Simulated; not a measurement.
Run report: TiSi, single-point calculation

- system: TiSi (2 atoms in the cell)
- method: DFT r2SCAN, scalar-relativistic, plane waves, PAW, no spin polarisation

The structure derives from a Materials Project entry. It belongs to a series of runs on one base structure; here: strain -0.030 along x and y, +0.015 along z, atoms carried along.

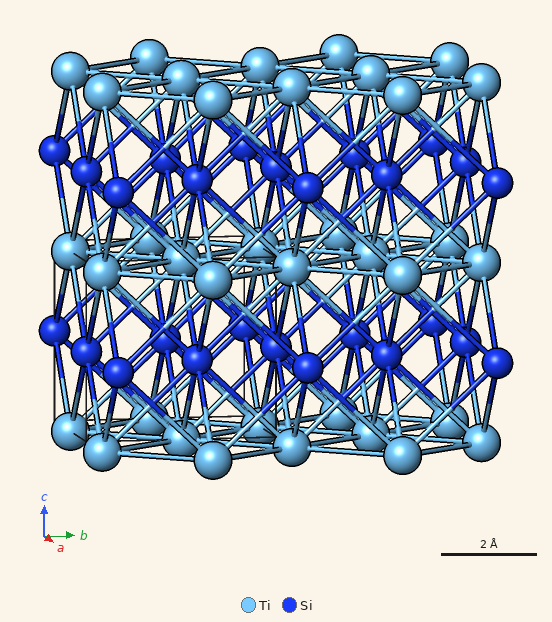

The structure as given in the input (ball-and-stick view of the cell 2 times as large as that of the calculation, set on its symmetry axes, repeated 2 × 2 × 2, seen slightly off an axis). An atom can appear more than once, as a periodic image.

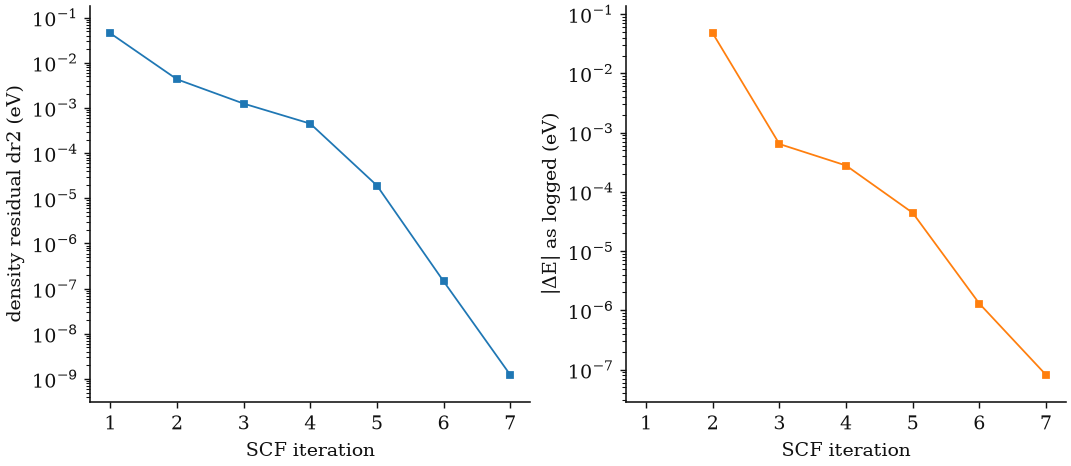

Convergence of the self-consistent field: density residual dr2 and size of the energy change against the SCF iteration. The residual falls at every step.

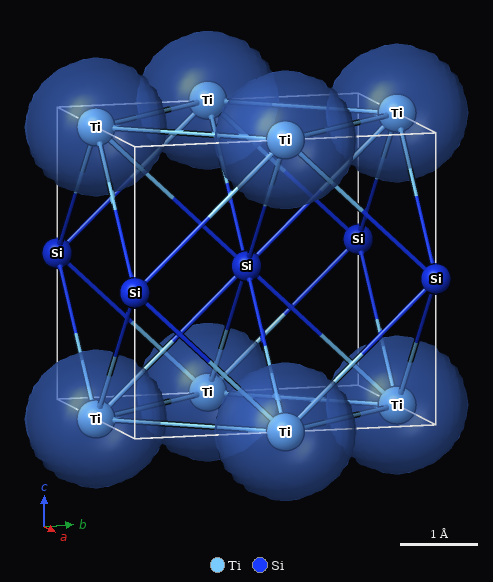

Isosurface of the valence electron density at 0.6 e/Å³ (blue), seen slightly off an axis. Sticks mark near contacts. The outline is the cell set on symmetry axes. At this value the density breaks into separate islands; it holds about 55 % of the electrons treated as valence (semicore included). It is pinched off along the Ti–Si (2.61 Å), Ti–Ti (2.71 Å) and Ti–Si (2.82 Å) contacts. On the grid the lowest density along these lines, outside the cores, is 0.29 e/Å³ (Ti–Si, 2.61 Å), 0.27 e/Å³ (Ti–Ti, 2.71 Å) and 0.22 e/Å³ (Ti–Si, 2.82 Å). The plotted fields are those of the smooth pseudo-waves, so they aren't physical inside the PAW spheres.

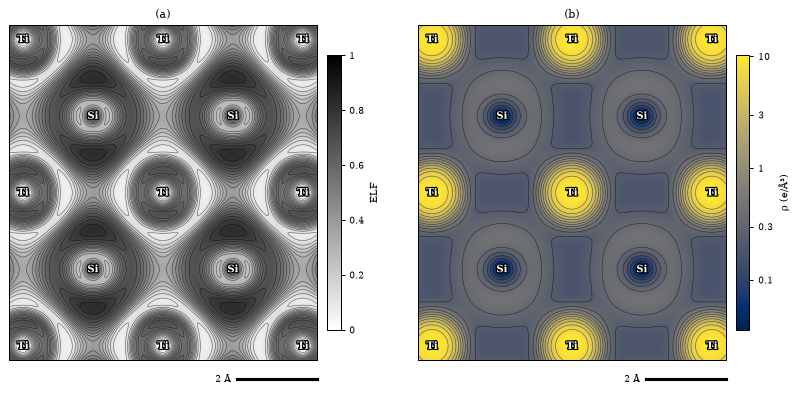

(a) ELF; (b) valence electron density on the (010) plane of the conventional cell. Atoms in the plane: Ti and Si. Ti–Si (2.61 Å): ρ at the midpoint is about 0.3 e/Å³; the ELF is about 0.40 at the midpoint. Away from the nuclei the density in this plane falls to 0.17 e/Å³ at its lowest. The strong features right at Ti lie inside the PAW spheres (semicore, d or f shells) and say nothing about bonding.

The input and output of the run follow.

### The input
```yaml
crystal:
  lattice:
    - [1.76169266, -2.05409528, 0.0]
    - [1.76169266, 2.05409528, 0.0]
    - [0.0, 0.0, 3.86099301]
  atoms:
    - { symbol: Ti, position: [0.5, 0.5, 0.0] }
    - { symbol: Si, position: [0.0, 0.0, 0.5] }
basis:
  ecutwfc: 500
kpoints:
  mp_grid: { grid: [18, 18, 12] }
hamiltonian:
  xc: r2scan
scf:
  occupations: { method: gaussian, width: 0.15 }
output:
  forces: true
  stress: true
  eigenvalues: true
  write_density: true
  write_potential: true
  elf: true
  volumetric_format: npy
```

Launched with:
```bash
dft run input.yaml --threads 1 --pin off --max-ram 2560MiB --backend cpu --events-out ev --progress --plain --runs-dir out
```

### The program's output
```
Engine: dft, x86_64-unknown-linux-gnu
Pseudopotentials: kind: paw
Pseudopotential: Ti, paw, valence charge 12, recommended cutoff 500 eV (meta_gga), Ti.paw
Pseudopotential: Si, paw, valence charge 4, recommended cutoff 500 eV (meta_gga), Si.paw
Functional definition: r2SCAN
  parameter k0 = 0.174
  parameter k1 = 0.065
  parameter a1 = 4.9479
  exchange = r2scan_x(k0 = k0, k1 = k1, a1 = a1)
  correlation = r2scan_c
Crystal: 2 atoms, lattice volume = 27.943 Å³
Basis set: ecut = 500 eV, 719 PW (Γ), exchange–correlation on 80×80×120 points (64 copies of the dense FFT grid, shifted against one another)
Bands: 12, of which v1, the nominal top of the filled ones, is band 8 counted from 1 (7 counted from 0)
Symmetry: 8 space group operations
Space group: Cmmm (ITA 65), of the structure as read, at distance tolerance 3.0e-5 Å
k-points: 637 of 3888
Non-local potential: Ti, projectors of the file, l = 0: 3, l = 1: 2, l = 2: 3, l = 3: 1
Non-local potential: Si, projectors of the file, l = 0: 2, l = 1: 2, l = 2: 2
PAW form: soft (Blöchl's): semilocal exchange-correlation on the pseudo side does not see the compensation charge
PAW frozen core: Ti, regenerated for the run's functional (the file was generated under x = pbe(κ = 0.804, μ = 0.2195149727645171), c = pbe(β = 0.06672455060314922))
PAW frozen core: Si, regenerated for the run's functional (the file was generated under x = pbe(κ = 0.804, μ = 0.2195149727645171), c = pbe(β = 0.06672455060314922))
PAW one-centre angular grid: Ti, 590 points (default); XC on 160 Gauss nodes
PAW one-centre angular grid: Si, 302 points (default); XC on 160 Gauss nodes
Initial density: superposition of atomic densities (neutral atoms: chi_scale 0, normalization atom), corrected by the library's trained network
Initial wavefunctions: pseudopotential atomic-orbital guess
Functional: x = r2scan, c = r2scan; τ floored in thin density (d = 2e-4 eV/Å³)
SCF iter   1: F=—  HF=-3144.447379 eV  |F-HF|=—  |Δ(HF+E_count)|=         —  Δρ=1.37e-2  dr2=4.50e-2  dr2_τ=2.57e-2  ethr=1.77e-3  ⟨swp⟩=5.0  Hψ=42412  notcnv=0
preconditioner: auto → none  [metal: Δε(μ)=0.010 eV  Ē_g=6.993 eV  σ=0.150 eV  W_gap=0.04  n_scr=6 (ndim 8)  ℏωp=19.9 eV  f_vac=0.000  D(μ)=0.93/eV (n_scr^D=6)  sad-step TF]
SCF iter   2: F=—  HF=-3144.494739 eV  |F-HF|=—  |Δ(HF+E_count)|=   4.74e-2  Δρ=4.99e-3  dr2=4.31e-3  dr2_τ=6.31e-4  ethr=2.82e-4  ⟨swp⟩=2.5  Hψ=19483  notcnv=0  defer=2
SCF iter   3: F=—  HF=-3144.495379 eV  |F-HF|=—  |Δ(HF+E_count)|=   6.41e-4  Δρ=2.22e-3  dr2=1.25e-3  dr2_τ=4.73e-5  ethr=2.69e-5  ⟨swp⟩=2.5  Hψ=10776  notcnv=0  defer=2
SCF iter   4: F=—  HF=-3144.495657 eV  |F-HF|=—  |Δ(HF+E_count)|=   2.78e-4  Δρ=1.05e-3  dr2=4.50e-4  dr2_τ=2.51e-5  ethr=7.83e-6  ⟨swp⟩=2.5  Hψ=11417  notcnv=0  defer=2
SCF iter   5: F=—  HF=-3144.495613 eV  |F-HF|=—  |Δ(HF+E_count)|=   4.42e-5  Δρ=2.78e-4  dr2=1.92e-5  dr2_τ=7.39e-7  ethr=2.81e-6  ⟨swp⟩=1.9  Hψ=8806  notcnv=0  defer=2
SCF iter   6: F=—  HF=-3144.495614 eV  |F-HF|=—  |Δ(HF+E_count)|=   1.30e-6  Δρ=2.87e-5  dr2=1.46e-7  dr2_τ=8.86e-9  ethr=1.20e-7  ⟨swp⟩=2.2  Hψ=9813  notcnv=0  defer=2
SCF iter   7: F=-3144.495614 eV  HF=-3144.495614 eV  |F-HF|=5.57e-10  |Δ(HF+E_count)|=   8.15e-8  Δρ=3.16e-6  dr2=1.24e-9  dr2_τ=5.62e-11  ethr=6.25e-10  ⟨swp⟩=8.2  Hψ=44680  notcnv=0
SCF 1 converged in 7 iterations: F = -3144.495614 eV  dr2 = 1.24e-9
  greatest PAW one-centre occupation: 1.002 electrons in one spin orbital (limit 2), on the Ti atom at site 0 (counted from 0), in its partial waves of l = 1
SCF converged after 7 iterations
Free energy (F): -3144.495614 eV
Harris-Foulkes:  -3144.495614 eV  (|F-HF|=5.57e-10)
Internal energy: -3144.484496 eV  (E = F + TS)
E sigma→0 (E₀):  -3144.490055 eV
Entropy (-TS):   -0.011119 eV (-5.559 meV/atom)
Fermi energy:    14.183125 eV
--- Per-component energies (eV) ---
  E_band       = -130.782710
  E_kinetic    = 319.347094
  E_local      = -941.022471  (includes V_loc(G=0)·N_el)
  E_nonlocal   = 32.464124
  E_hartree    = 409.016597
  E_xc         = -147.174385
  E_vxc        = -186.873120  (∫ρ·V_xc dr)
  E_paw        = -1577.101342  (= ΣΔE_a)
  E_vpaw       = -184.111593  (= ΣTr[D̂ρ^β])
  E_aug_tail   = 0.000104  (compensation charges beyond the density's cutoff)
  E_vtau       = 11.380050  (kinetic-family band-sum trace: ∫τ·v_τ [+ j·A + Jᵃ·Aᵃ] dr)
  E_ewald      = -1239.684327
  E_core_change = -0.329890  (= ΣΔE_core)
  E_smearing   = -0.011119  (= −TS)
  E_closure    = 0.000000  (closes the sum)
  Σ components = -3144.495614   (vs F -3144.495614, Δ=0.00e0)
--- Forces (eV/Å), atoms counted from 1 ---
  atom   1  Ti     0.00000000     0.00000000     0.00000000
  atom   2  Si     0.00000000     0.00000000     0.00000000
  max |Σ_I F_I| component: 1.26e-29 eV/Å
--- Stress (GPa, compression-positive) ---
        7.077266      -0.000000       0.000000
       -0.000000       4.022806       0.000000
        0.000000       0.000000       1.166122
  P = ⅓ Tr σ = 4.0887 GPa (40.887 kbar)
--- Band table (eV; the first three rows and the last of 637) ---
  k-point 0: bands = ["-44.8053", "-20.1969", "-19.6528", "-19.5286", "1.3111", "11.3571", "11.7391", "12.8142", "16.1940", "16.9796", "17.7467", "20.4114"]
  k-point 1: bands = ["-44.8052", "-20.1999", "-19.6527", "-19.5285", "1.3781", "10.5868", "12.4138", "12.8313", "16.1073", "16.9306", "17.7527", "20.5951"]
  k-point 2: bands = ["-44.8048", "-20.2083", "-19.6525", "-19.5282", "1.5718", "9.6163", "12.8786", "13.1191", "15.8953", "16.8052", "17.7683", "21.0919"]
  k-point 636: bands = ["-44.6061", "-20.2830", "-20.1615", "-20.0335", "8.8017", "10.0570", "10.5978", "11.3312", "16.5180", "16.7987", "16.9950", "18.3653"]
```

### Summary

| quantity | value |
| --- | --- |
| outcome | converged |
| space group (tolerance 0.01 Å) | Cmmm (65) |
| electrons treated | 16 |
| free energy | −3144.4956 eV |
| Fermi energy | 14.183 eV |
| gap on the k-point mesh | none (metallic) |
| pressure | 4.09 GPa |
| largest force (length of the vector) | under 0.001 eV/Å |
| hardware | 1 thread of Intel Xeon @ 2.50GHz (Skylake/Cascade Lake), 192 GiB of memory available, shared host |
| wall time | 34 s |
| peak memory | 0.63 GiB |
